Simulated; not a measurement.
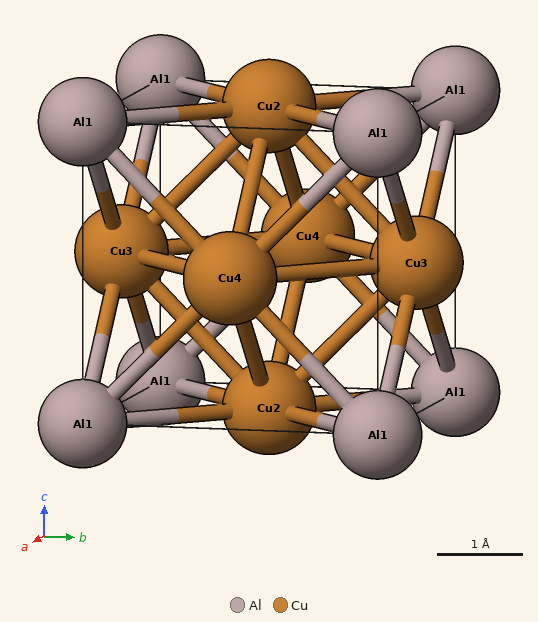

*The structure as given in the input (ball-and-stick view of the cell of the calculation, seen slightly off an axis; atoms are numbered from 1 in the order of the input).*

Near neighbours in the crystal (not all of them lie inside the picture): Al has 12 Cu at 2.57 Å; Cu has 4 Al at 2.57 Å and 8 Cu at 2.57 Å.

Band-structure calculation, with input and output: AlCu3

The run: band-structure calculation of AlCu3 (Pm-3m, 4 atoms in the cell). Method and program: DFT PBEsol, scalar-relativistic, plane waves, PAW, no spin polarisation.

The structure derives from a Materials Project entry. Figures and captions count atoms from 1; the log counts them from 0 in places.

**Output**
```
scf.n_extra_bands = 10 over 30 filled bands (N_el = 60.0): the run solves 40 bands
Engine: dft, aarch64-unknown-linux-gnu
Pseudopotentials: kind: paw
Pseudopotential: Al, paw, valence charge 3, recommended cutoff 420 eV (normal), Al.paw
Pseudopotential: Cu, paw, valence charge 19, recommended cutoff 420 eV (normal), Cu.paw
Functional definition: PBEsol
  exchange = pbesol_x
  correlation = pbesol_c
Crystal: 4 atoms, lattice volume = 47.906 Å³
Basis set: ecut = 420 eV, 925 PW (Γ), exchange–correlation on 50×50×50 points (8 copies of the dense FFT grid, shifted against one another)
Bands: 40, of which v1, the nominal top of the filled ones, is band 30 counted from 1 (29 counted from 0)
Symmetry: 48 space group operations
Space group: Pm-3m (ITA 221), of the structure as read, at distance tolerance 3.6e-5 Å
k-points: 84 of 1728
Non-local potential: Al, projectors of the file, l = 0: 2, l = 1: 2, l = 2: 1
Non-local potential: Cu, projectors of the file, l = 0: 3, l = 1: 2, l = 2: 3, l = 3: 1
PAW form: soft (Blöchl's): semilocal exchange-correlation on the pseudo side does not see the compensation charge
PAW frozen core: Al, regenerated for the run's functional, and the local potential with it (the file was generated under x = pbe(κ = 0.804, μ = 0.2195149727645171), c = pbe(β = 0.06672455060314922))
PAW frozen core: Cu, regenerated for the run's functional, and the local potential with it (the file was generated under x = pbe(κ = 0.804, μ = 0.2195149727645171), c = pbe(β = 0.06672455060314922))
PAW one-centre angular grid: Al, 110 points (default); XC on 64 Gauss nodes
PAW one-centre angular grid: Cu, 590 points (default); XC on 64 Gauss nodes
Initial density: superposition of atomic densities (neutral atoms: chi_scale 0, normalization atom), corrected by the library's trained network
Initial wavefunctions: pseudopotential atomic-orbital guess
Functional: x = pbesol(κ = 0.804, μ = 0.12345679012345678), c = pbesol(β = 0.046)
SCF iter   1: F=—  HF=-20291.647785 eV  |F-HF|=—  |Δ(HF+E_count)|=         —  Δρ=1.33e-2  dr2=4.20e-2  ethr=1.77e-3  ⟨swp⟩=5.2  Hψ=12877  notcnv=0  defer=81
preconditioner: auto → Kerker (q_TF=auto, 2.833 Å⁻¹)  [metal: Δε(μ)=0.004 eV  Ē_g=11.565 eV  σ=0.100 eV  W_gap=0.02  n_scr=18 (ndim 8)  ℏωp=32.2 eV  f_vac=0.000  D(μ)=1.15/eV (n_scr^D=6)]
SCF iter   2: F=—  HF=-20291.637667 eV  |F-HF|=—  |Δ(HF+E_count)|=   1.01e-2  Δρ=1.08e-3  dr2=2.88e-4  ethr=6.99e-5  ⟨swp⟩=2.0  Hψ=5817  notcnv=0  defer=245
SCF iter   3: F=—  HF=-20291.637314 eV  |F-HF|=—  |Δ(HF+E_count)|=   3.53e-4  Δρ=1.31e-3  dr2=4.22e-4  ethr=4.80e-7  ⟨swp⟩=2.0  Hψ=5324  notcnv=0  defer=245
SCF iter   4: F=—  HF=-20291.637176 eV  |F-HF|=—  |Δ(HF+E_count)|=   1.37e-4  Δρ=4.64e-4  dr2=5.60e-5  ethr=4.80e-7  ⟨swp⟩=2.4  Hψ=4548  notcnv=0  defer=245
SCF iter   5: F=—  HF=-20291.637136 eV  |F-HF|=—  |Δ(HF+E_count)|=   4.00e-5  Δρ=1.20e-4  dr2=6.41e-6  ethr=9.34e-8  ⟨swp⟩=2.2  Hψ=4315  notcnv=0  defer=245
SCF iter   6: F=—  HF=-20291.637134 eV  |F-HF|=—  |Δ(HF+E_count)|=   2.35e-6  Δρ=3.19e-5  dr2=5.95e-7  ethr=1.07e-8  ⟨swp⟩=2.0  Hψ=4004  notcnv=0  defer=245
SCF iter   7: F=-20291.637134 eV  HF=-20291.637134 eV  |F-HF|=9.99e-9  |Δ(HF+E_count)|=   3.34e-7  Δρ=3.73e-6  dr2=9.76e-9  ethr=1.67e-10  ⟨swp⟩=11.5  Hψ=24161  notcnv=0
SCF 1 converged in 7 iterations: F = -20291.637134 eV  dr2 = 9.76e-9
  greatest PAW one-centre occupation: 1.000 electrons in one spin orbital (limit 2), on the Cu atom at site 2 (counted from 0), in its partial waves of l = 0
NSCF: frozen V_eff on 86 k-points
NSCF: frozen V_eff on 220 k-points
SCF converged after 7 iterations
Free energy (F): -20291.637134 eV
Harris-Foulkes:  -20291.637134 eV  (|F-HF|=9.99e-9)
Internal energy: -20291.631860 eV  (E = F + TS)
E sigma→0 (E₀):  -20291.634497 eV
Entropy (-TS):   -0.005274 eV (-1.318 meV/atom)
Fermi energy:    15.388458 eV
--- Per-component energies (eV) ---
  E_band       = -1152.619716
  E_kinetic    = 926.468875
  E_local      = -13907.278987  (includes V_loc(G=0)·N_el)
  E_nonlocal   = 1179.876129
  E_hartree    = 6185.768866
  E_xc         = -309.181462
  E_vxc        = -378.902030  (∫ρ·V_xc dr)
  E_paw        = -5329.578039  (= ΣΔE_a)
  E_vpaw       = -1344.319573  (= ΣTr[D̂ρ^β])
  E_aug_tail   = 0.000713  (compensation charges beyond the density's cutoff)
  E_ewald      = -9038.345701
  E_core_change = 0.637746  (= ΣΔE_core)
  E_smearing   = -0.005274  (= −TS)
  E_closure    = 0.000000  (closes the sum)
  Σ components = -20291.637134   (vs F -20291.637134, Δ=0.00e0)
--- Forces (eV/Å), atoms counted from 1 ---
  atom   1  Al    -0.00000000    -0.00000000     0.00000000
  atom   2  Cu    -0.00000000     0.00000000    -0.00000000
  atom   3  Cu     0.00000000    -0.00000000    -0.00000000
  atom   4  Cu     0.00000000    -0.00000000    -0.00000000
  max |Σ_I F_I| component: 9.64e-29 eV/Å
--- Stress (GPa, compression-positive) ---
        0.004466       0.000000       0.000000
        0.000000       0.004466       0.000000
        0.000000       0.000000       0.004466
  P = ⅓ Tr σ = 0.0045 GPa (0.045 kbar)
--- Band table (eV; the first three rows and the last of 84) ---
  k-point 0: bands = ["-97.4376", "-97.4246", "-97.4246", "-55.0005", "-55.0005", "-55.0005", "-54.9818", "-54.9818", "-54.9818", "-54.8606", "-54.8606", "-54.8606", "4.6387", "9.9626", "10.5440", "10.5440", "10.8228", "10.8228", "10.8228", "12.2515", "12.2515", "12.2515", "12.9080", "12.9080", "13.1405", "13.3821", "13.3821", "13.3821", "15.0730", "15.0730", "15.0730", "19.8025", "19.8025", "20.5381", "25.9169", "25.9169", "25.9169", "27.2252", "27.2252", "27.2252"]
  k-point 1: bands = ["-97.4374", "-97.4248", "-97.4246", "-55.0001", "-55.0001", "-55.0000", "-54.9820", "-54.9820", "-54.9819", "-54.8612", "-54.8609", "-54.8609", "4.7199", "9.9847", "10.5077", "10.5880", "10.8346", "10.8346", "10.8389", "12.2261", "12.2261", "12.2350", "12.8759", "12.9089", "13.1171", "13.2643", "13.2643", "13.3822", "14.6227", "15.2818", "15.2818", "19.8178", "20.1127", "20.8871", "25.4515", "25.4515", "25.6300", "26.7766", "26.7853", "26.7853"]
  k-point 2: bands = ["-97.4368", "-97.4254", "-97.4246", "-54.9988", "-54.9988", "-54.9985", "-54.9825", "-54.9825", "-54.9820", "-54.8629", "-54.8616", "-54.8616", "4.9620", "10.0086", "10.4029", "10.7146", "10.8685", "10.8685", "10.8851", "12.1550", "12.1550", "12.1878", "12.7749", "12.9086", "13.0216", "13.0216", "13.0498", "13.3824", "13.7379", "15.7966", "15.7966", "19.8643", "20.3495", "22.1836", "24.2052", "24.2052", "24.9605", "25.8117", "26.9289", "26.9289"]
  k-point 83: bands = ["-97.4289", "-97.4289", "-97.4289", "-55.0163", "-55.0163", "-55.0163", "-54.9578", "-54.9578", "-54.9578", "-54.9282", "-54.8412", "-54.8412", "8.9168", "10.2430", "10.2430", "10.2430", "11.7535", "11.7535", "11.7535", "12.3576", "12.3576", "12.3576", "12.4028", "12.4028", "12.4028", "12.4680", "12.4680", "13.2079", "13.2079", "13.2079", "13.8854", "16.7865", "17.1751", "17.1751", "17.1751", "32.0002", "32.0002", "33.3203", "33.3203", "33.3203"]
--- Löwdin populations: 4 sites ---
  site symbol       q [e]
     0     Al      3.9435
     1     Cu     18.5356
     2     Cu     18.5356
     3     Cu     18.5356
  spilling = 0.007494 (of n_electrons = 60.000000)
--- Bader charges: 4 sites ---
  site symbol  charge [e]  shift [e]
     0     Al      1.5563     0.0010
     1     Cu     -0.5188     0.0003
     2     Cu     -0.5188     0.0003
     3     Cu     -0.5188     0.0003
  estimated error of the sums over rays = 5.5e-4 e
```

**File bader_charges.tsv**
```
# site	symbol	x_ang	y_ang	z_ang	partial_charge_e	electrons	volume_ang3	relative_density_drop	shared_charge_e	partial_wave_shift_e
# quadrature_error_electrons = 5.5e-4
0	Al	0.0000	0.0000	0.0000	1.55629	11.44371	7.33	-	1.55629	0.00102
1	Cu	1.8159	1.8159	0.0000	-0.51876	29.51876	13.53	-	-0.51876	0.00034
2	Cu	1.8159	0.0000	1.8159	-0.51876	29.51876	13.53	-	-0.51876	0.00034
3	Cu	0.0000	1.8159	1.8159	-0.51876	29.51876	13.53	-	-0.51876	0.00034
```

**File populations.tsv**
```
# site	symbol	l	j	q
# orbitals = lowdin
# n_electrons = 60.000000
# spilling = 0.007494
0	Al	0_3S	-	1.199423
0	Al	1_3P	-	2.744086
1	Cu	0_3S	-	1.990485
1	Cu	0_4S	-	0.798095
1	Cu	1_3P	-	5.997752
1	Cu	2_3D	-	9.749291
2	Cu	0_3S	-	1.990485
2	Cu	0_4S	-	0.798095
2	Cu	1_3P	-	5.997752
2	Cu	2_3D	-	9.749291
3	Cu	0_3S	-	1.990485
3	Cu	0_4S	-	0.798095
3	Cu	1_3P	-	5.997752
3	Cu	2_3D	-	9.749291
```

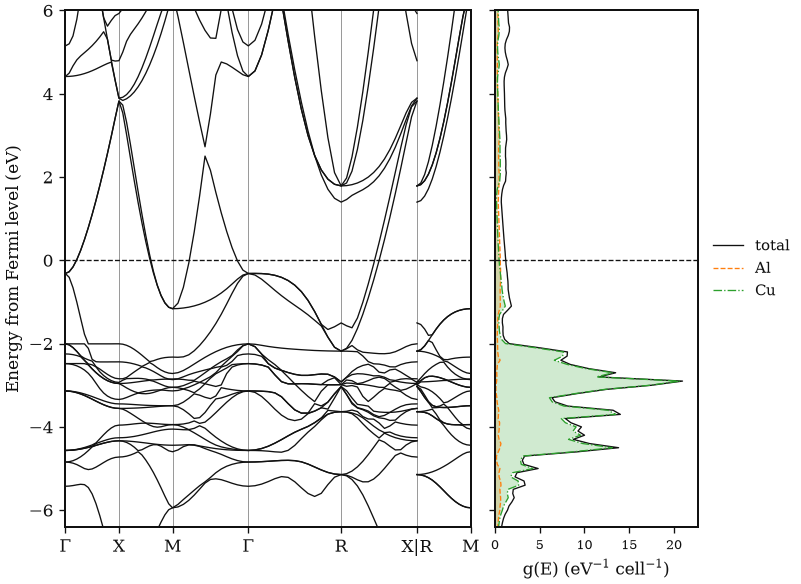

*Band structure along Γ–X–M–Γ–R–X|R–M and density of states (projected on Löwdin-orthogonalised atomic shells), with energies from the Fermi level.*

Bands cross the Fermi level: a metal at this level of theory.

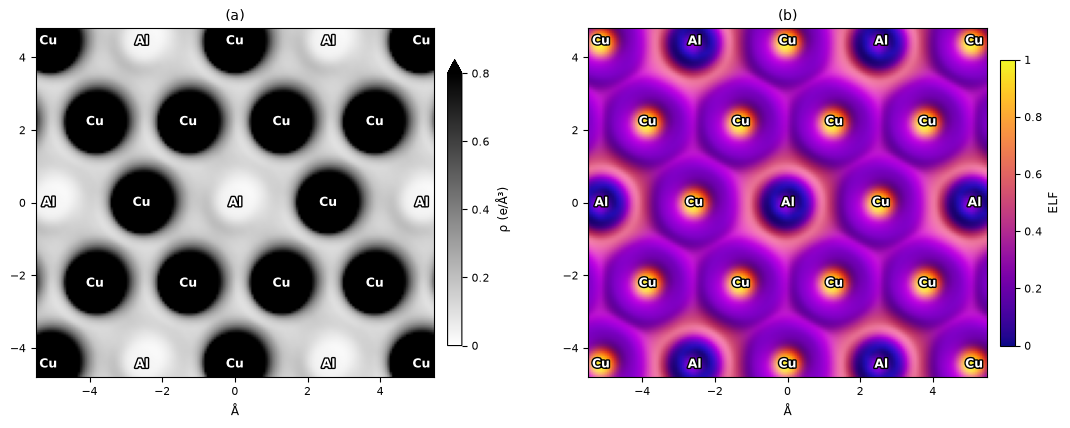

*(a) valence pseudo-density; (b) ELF on the (111) plane of the conventional cell.*

The section cuts through Al and Cu sites. Al–Cu (2.57 Å): the density is about 0.27 e/Å³ at the midpoint; the ELF is about 0.40 at the midpoint (no localised pair between them). Cu–Cu (2.57 Å): ρ is about 0.28 e/Å³ halfway; the ELF is about 0.25 at the midpoint; no localised pair between them. Away from the nuclei the density in this plane falls to 0.22 e/Å³ at its lowest. The strong features right at Cu lie inside the PAW spheres (semicore, d or f shells) and say nothing about bonding. The plotted fields are those of the smooth pseudo-waves, so they aren't physical inside the PAW spheres.

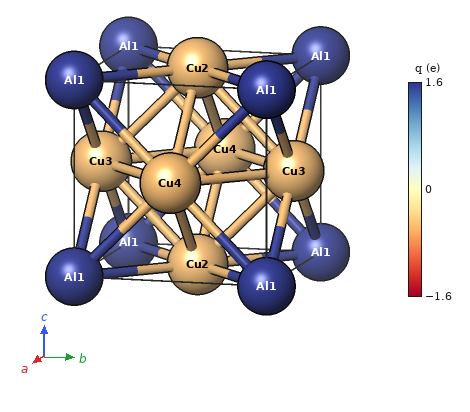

*Bader charges, as the colour of each atom (ball-and-stick view of the cell of the calculation, seen slightly off an axis; atoms are numbered from 1 in the order of the input).*

By element: Al +1.56 and Cu −0.52 e.

The run was set up as follows.

**The input**
```yaml
crystal:
  lattice:
    - [3.6318704122, 0.0, 0.0]
    - [0.0, 3.6318704122, 0.0]
    - [0.0, 0.0, 3.6318704122]
  atoms:
    - { symbol: Al, position: [0.0, 0.0, 0.0] }
    - { symbol: Cu, position: [0.5, 0.5, 0.0] }
    - { symbol: Cu, position: [0.5, 0.0, 0.5] }
    - { symbol: Cu, position: [0.0, 0.5, 0.5] }
basis:
  ecutwfc: 420
kpoints:
  mp_grid: { grid: [12, 12, 12] }
  band_path:
    path:
      - [[0.0, 0.0, 0.0], [0.0, 0.5, 0.0], [0.5, 0.5, 0.0], [0.0, 0.0, 0.0], [0.5, 0.5, 0.5], [0.0, 0.5, 0.0]]
      - [[0.5, 0.5, 0.5], [0.5, 0.5, 0.0]]
    npoints: 14
hamiltonian:
  xc: pbesol
scf:
  occupations: { method: gaussian, width: 0.1 }
  n_extra_bands: 10
output:
  forces: true
  stress: true
  eigenvalues: true
  populations: true
  dos: { projected: true, de: 0.02, nscf_kmesh: { grid: [18, 18, 18] } }
  bader: true
  write_density: true
  write_potential: true
  elf: true
  volumetric_format: npy
```

Run as:
```bash
dft run input.yaml --threads 1 --pin off --max-ram 2560MiB --backend cpu --events-out ev --progress --plain --runs-dir out
```

**Summary**

| quantity | value |
| --- | --- |
| outcome | converged |
| space group (tolerance 0.01 Å) | Pm-3m (221) |
| electrons treated | 60 |
| free energy | −20291.6371 eV |
| Fermi energy | 15.388 eV |
| gap on the k-point mesh | none (metallic) |
| pressure | 0.00 GPa |
| largest force (length of the vector) | under 0.001 eV/Å |
| hardware | 1 thread of Arm Neoverse V2, 24 GiB of memory available, shared host |
| wall time | 49 s |
| peak memory | 0.46 GiB |
